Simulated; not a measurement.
# Ba₂LaNbO₆: single-point calculation

- system: Ba₂LaNbO₆ (Fm-3m, 20 atoms in the cell)
- method: DFT PBEsol, scalar-relativistic, plane waves, PAW, no spin polarisation

The structure derives from a Materials Project entry. It belongs to a series of runs on one base structure; here: the perfect crystal in a cell of 20 atoms. Figures and captions count atoms from 1; the log counts them from 0 in places.

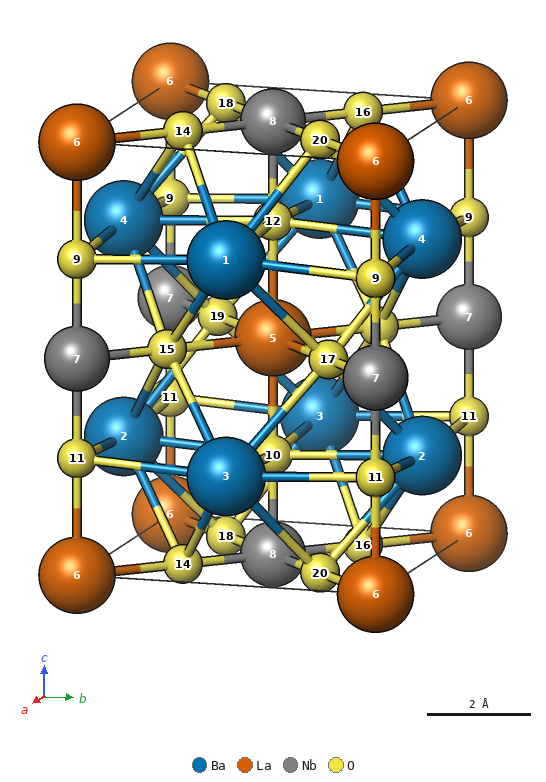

*The structure as given in the input (ball-and-stick view of the cell of the calculation, seen slightly off an axis; atoms are numbered from 1 in the order of the input).*

**Input file**
```yaml
crystal:
  lattice:
    - [0.0, -4.3206100817, 4.3206100817]
    - [0.0, 4.3206100817, 4.3206100817]
    - [-8.6412201633, 0.0, 0.0]
  atoms:
    - { symbol: Ba, position: [0.0, 0.5, 0.75] }
    - { symbol: Ba, position: [0.5, 0.0, 0.25] }
    - { symbol: Ba, position: [0.0, 0.5, 0.25] }
    - { symbol: Ba, position: [0.5, 0.0, 0.75] }
    - { symbol: La, position: [0.5, 0.5, 0.5] }
    - { symbol: La, position: [0.0, 0.0, 1.0] }
    - { symbol: Nb, position: [0.0, 0.0, 0.5] }
    - { symbol: Nb, position: [0.5, 0.5, 0.0] }
    - { symbol: O, position: [0.0, 0.0, 0.7298245776] }
    - { symbol: O, position: [0.5, 0.5, 0.2298245776] }
    - { symbol: O, position: [0.0, 0.0, 0.2701754224] }
    - { symbol: O, position: [0.5, 0.5, 0.7701754224] }
    - { symbol: O, position: [0.2298245776, 0.7701754224, 0.5] }
    - { symbol: O, position: [0.7298245776, 0.2701754224, 0.0] }
    - { symbol: O, position: [0.7701754224, 0.2298245776, 0.5] }
    - { symbol: O, position: [0.2701754224, 0.7298245776, 0.0] }
    - { symbol: O, position: [0.7701754224, 0.7701754224, 0.5] }
    - { symbol: O, position: [0.2701754224, 0.2701754224, 0.0] }
    - { symbol: O, position: [0.2298245776, 0.2298245776, 0.5] }
    - { symbol: O, position: [0.7298245776, 0.7298245776, 0.0] }
basis:
  ecutwfc: 420
  xc_grid: 2
kpoints:
  mp_grid: { grid: [2, 2, 2], shift: [0.5, 0.5, 0.5] }
hamiltonian:
  xc: pbesol
scf:
  occupations: { method: gaussian, width: 0.02 }
output:
  forces: true
  stress: true
  eigenvalues: true
```

Hardware: 8 threads of Arm Neoverse V1, 24 GiB of memory available, shared host.

Launch command:
```bash
dft run input.yaml --threads 8 --pin off --max-ram 14336MiB --backend cpu --events-out ev --progress --plain --runs-dir out
```

**Log**
```
Engine: dft, aarch64-unknown-linux-gnu
Pseudopotentials: kind: paw
Pseudopotential: Ba, paw, valence charge 10, recommended cutoff 420 eV (normal), Ba.paw
Pseudopotential: La, paw, valence charge 11, recommended cutoff 420 eV (normal), La.paw
Pseudopotential: Nb, paw, valence charge 13, recommended cutoff 420 eV (normal), Nb.paw
Pseudopotential: O, paw, valence charge 6, recommended cutoff 420 eV (normal), O.paw
Functional definition: PBEsol
  exchange = pbesol_x
  correlation = pbesol_c
Crystal: 20 atoms, lattice volume = 322.623 Å³
Basis set: ecut = 420 eV, 6281 PW (Γ), exchange–correlation on 90×90×120 points (8 copies of the dense FFT grid, shifted against one another)
Bands: 100, of which v1, the nominal top of the filled ones, is band 80 counted from 1 (79 counted from 0)
Symmetry: 32 space group operations
Space group: Fm-3m (ITA 225), of the structure as read, at distance tolerance 6.9e-5 Å
k-points: 1 of 8
Non-local potential: Ba, projectors of the file, l = 0: 3, l = 1: 2, l = 2: 2, l = 3: 2
Non-local potential: La, projectors of the file, l = 0: 3, l = 1: 2, l = 2: 2, l = 3: 3
Non-local potential: Nb, projectors of the file, l = 0: 3, l = 1: 2, l = 2: 2, l = 3: 1
Non-local potential: O, projectors of the file, l = 0: 2, l = 1: 2, l = 2: 1
PAW form: soft (Blöchl's): semilocal exchange-correlation on the pseudo side does not see the compensation charge
PAW frozen core: Ba, regenerated for the run's functional, and the local potential with it (the file was generated under x = pbe(κ = 0.804, μ = 0.2195149727645171), c = pbe(β = 0.06672455060314922))
PAW frozen core: La, regenerated for the run's functional, and the local potential with it (the file was generated under x = pbe(κ = 0.804, μ = 0.2195149727645171), c = pbe(β = 0.06672455060314922))
PAW frozen core: Nb, regenerated for the run's functional, and the local potential with it (the file was generated under x = pbe(κ = 0.804, μ = 0.2195149727645171), c = pbe(β = 0.06672455060314922))
PAW frozen core: O, regenerated for the run's functional, and the local potential with it (the file was generated under x = pbe(κ = 0.804, μ = 0.2195149727645171), c = pbe(β = 0.06672455060314922))
PAW one-centre angular grid: Ba, 194 points (default); XC on 64 Gauss nodes
PAW one-centre angular grid: La, 590 points (default); XC on 64 Gauss nodes
PAW one-centre angular grid: Nb, 590 points (default); XC on 64 Gauss nodes
PAW one-centre angular grid: O, 110 points (default); XC on 64 Gauss nodes
Initial density: superposition of atomic densities (neutral atoms: chi_scale 0, normalization atom), corrected by the library's trained network
Initial wavefunctions: pseudopotential atomic-orbital guess
Functional: x = pbesol(κ = 0.804, μ = 0.12345679012345678), c = pbesol(β = 0.046)
SCF iter   1: F=—  HF=-51524.780612 eV  |F-HF|=—  |Δ(HF+E_count)|=         —  Δρ=1.48e-2  dr2=6.19e-1  ethr=1.77e-3  ⟨swp⟩=11.0  Hψ=509  notcnv=0
preconditioner: auto → Resta (q_TF=auto, 2.427 Å⁻¹)  ε∞=4.9  [insulator: Δε(μ)=3.188 eV  Ē_g=12.102 eV  σ=0.020 eV  W_gap=1.00  n_scr=90 (ndim 8)  ℏωp=23.8 eV  f_vac=0.001  D(μ)=0.00/eV (n_scr^D=0)  ε∞_Penn≈4.9]
SCF iter   2: F=—  HF=-51524.642295 eV  |F-HF|=—  |Δ(HF+E_count)|=   1.38e-1  Δρ=4.40e-3  dr2=5.21e-2  ethr=3.87e-4  ⟨swp⟩=3.0  Hψ=192  notcnv=0  defer=14
SCF iter   3: F=—  HF=-51524.632136 eV  |F-HF|=—  |Δ(HF+E_count)|=   1.02e-2  Δρ=1.20e-3  dr2=5.55e-3  ethr=3.26e-5  ⟨swp⟩=3.0  Hψ=164  notcnv=0  defer=7
automatic band count: iteration 3 solves 93 bands in place of 100: the levels show a gap, and the empty bands left out lie too high to hold charge; the band table lists the bands solved (type scf.n_extra_bands for more)
SCF iter   4: F=—  HF=-51524.631572 eV  |F-HF|=—  |Δ(HF+E_count)|=   5.64e-4  Δρ=3.35e-4  dr2=2.61e-4  ethr=3.47e-6  ⟨swp⟩=3.0  Hψ=163  notcnv=0  defer=7
SCF iter   5: F=—  HF=-51524.631619 eV  |F-HF|=—  |Δ(HF+E_count)|=   4.65e-5  Δρ=7.98e-5  dr2=2.72e-5  ethr=1.63e-7  ⟨swp⟩=2.0  Hψ=155  notcnv=0  defer=7
SCF iter   6: F=—  HF=-51524.631108 eV  |F-HF|=—  |Δ(HF+E_count)|=   5.10e-4  Δρ=6.27e-5  dr2=1.08e-5  ethr=1.70e-8  ⟨swp⟩=2.0  Hψ=173  notcnv=0  defer=7
SCF iter   7: F=—  HF=-51524.631107 eV  |F-HF|=—  |Δ(HF+E_count)|=   1.39e-6  Δρ=1.87e-5  dr2=1.00e-6  ethr=6.75e-9  ⟨swp⟩=2.0  Hψ=150  notcnv=0  defer=7
SCF iter   8: F=-51524.631107 eV  HF=-51524.631107 eV  |F-HF|=2.21e-8  |Δ(HF+E_count)|=   3.41e-7  Δρ=3.47e-6  dr2=4.35e-8  ethr=6.25e-11  ⟨swp⟩=14.0  Hψ=503  notcnv=0
SCF 1 converged in 8 iterations: F = -51524.631107 eV  dr2 = 4.35e-8
  greatest PAW one-centre occupation: 0.998 electrons in one spin orbital (limit 2), on the Nb atom at site 7 (counted from 0), in its partial waves of l = 0
```

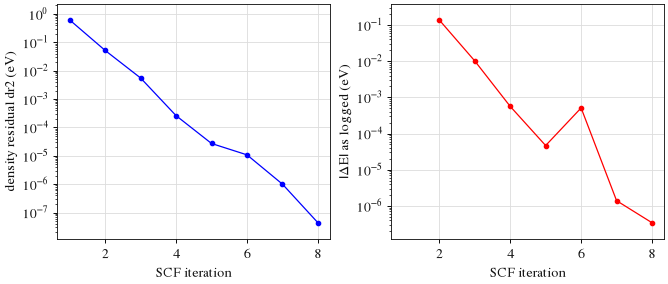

*Convergence of the self-consistent field: density residual dr2 and size of the energy change against the SCF iteration.*

The residual falls at every step.

```
SCF converged after 8 iterations
Free energy (F): -51524.631107 eV
Harris-Foulkes:  -51524.631107 eV  (|F-HF|=2.21e-8)
Internal energy: -51524.631107 eV  (E = F + TS)
E sigma→0 (E₀):  -51524.631107 eV
Fermi energy:    10.818958 eV
--- Per-component energies (eV) ---
  E_band       = -353.499635
  E_kinetic    = 3953.541254
  E_local      = -8149.260888  (includes V_loc(G=0)·N_el)
  E_nonlocal   = 1238.696547
  E_hartree    = 2960.154053
  E_xc         = -2178.393234
  E_vxc        = -2397.976867  (∫ρ·V_xc dr)
  E_paw        = -39078.702006  (= ΣΔE_a)
  E_vpaw       = -918.840828  (= ΣTr[D̂ρ^β])
  E_aug_tail   = 0.028934  (compensation charges beyond the density's cutoff)
  E_ewald      = -10272.441393
  E_core_change = 1.745624  (= ΣΔE_core)
  E_smearing   = -0.000000  (= −TS)
  E_closure    = 0.000000  (closes the sum)
  Σ components = -51524.631107   (vs F -51524.631107, Δ=0.00e0)
--- Forces (eV/Å), atoms counted from 1 ---
  atom   1  Ba     0.00000000     0.00000000    -0.00000000
  atom   2  Ba     0.00000000     0.00000000    -0.00000000
  atom   3  Ba    -0.00000000     0.00000000    -0.00000000
  atom   4  Ba    -0.00000000     0.00000000    -0.00000000
  atom   5  La     0.00000000    -0.00000000    -0.00000000
  atom   6  La    -0.00000000    -0.00000000    -0.00000000
  atom   7  Nb     0.00000000     0.00000000     0.00000000
  atom   8  Nb     0.00000000     0.00000000     0.00000000
  atom   9  O     -0.02046137     0.00000000     0.00000000
  atom  10  O     -0.02046137     0.00000000     0.00000000
  atom  11  O      0.02046137     0.00000000    -0.00000000
  atom  12  O      0.02046137     0.00000000    -0.00000000
  atom  13  O     -0.00000000     0.00455075     0.00000000
  atom  14  O     -0.00000000     0.00455075     0.00000000
  atom  15  O     -0.00000000    -0.00455075     0.00000000
  atom  16  O     -0.00000000    -0.00455075     0.00000000
  atom  17  O     -0.00000000    -0.00000000     0.00455075
  atom  18  O     -0.00000000    -0.00000000     0.00455075
  atom  19  O     -0.00000000     0.00000000    -0.00455075
  atom  20  O     -0.00000000     0.00000000    -0.00455075
  max |Σ_I F_I| component: 1.30e-17 eV/Å
--- Stress (GPa, compression-positive) ---
        0.166036       0.000000       0.000000
        0.000000      -0.252616      -0.000000
       -0.000000       0.000000      -0.252616
  P = ⅓ Tr σ = -0.1131 GPa (-1.131 kbar)
--- Band table (eV) ---
  k-point 0: bands = ["-44.8985", "-44.8985", "-21.1522", "-21.1518", "-21.1478", "-21.1475", "-21.1475", "-21.1471", "-19.7860", "-19.7842", "-16.5587", "-16.5414", "-16.5341", "-16.5164", "-7.6273", "-7.5501", "-7.3519", "-7.3499", "-7.0655", "-7.0619", "-6.9002", "-6.8962", "-6.5343", "-6.5171", "-6.3166", "-6.2455", "-3.1679", "-3.1460", "-3.0285", "-2.9802", "-2.8770", "-2.8250", "-1.9005", "-1.8658", "-1.7564", "-1.7563", "-1.7008", "-1.6907", "-1.6317", "-1.6202", "-1.6069", "-1.5935", "-1.5893", "-1.5752", "5.4709", "5.5703", "5.7913", "5.7938", "5.8536", "5.9884", "6.0611", "6.2017", "6.2029", "6.2072", "6.9270", "6.9768", "6.9772", "7.1400", "7.2462", "7.2773", "7.5270", "7.5746", "7.6344", "7.6744", "7.6799", "7.7821", "8.0100", "8.1241", "8.1486", "8.1536", "8.2259", "8.4999", "8.5524", "8.6414", "8.6586", "8.7444", "8.8560", "8.9620", "9.1208", "9.1348", "12.5031", "13.0247", "13.0475", "13.0635", "13.0899", "13.5617", "14.3470", "14.4182", "14.7241", "14.8425", "14.8784", "14.9237", "15.0104"]
```

**Results in brief**

```csv
quantity,value
outcome,converged
space group (tolerance 0.01 Å),Fm-3m (225)
electrons treated,160
free energy,−51524.6311 eV
Fermi energy,10.819 eV
gap on the k-point mesh,3.37 eV
pressure,−0.11 GPa
largest force (length of the vector),0.020 eV/Å
wall time,1.1 s (CPU time 5.5 s)
peak memory,0.59 GiB
```
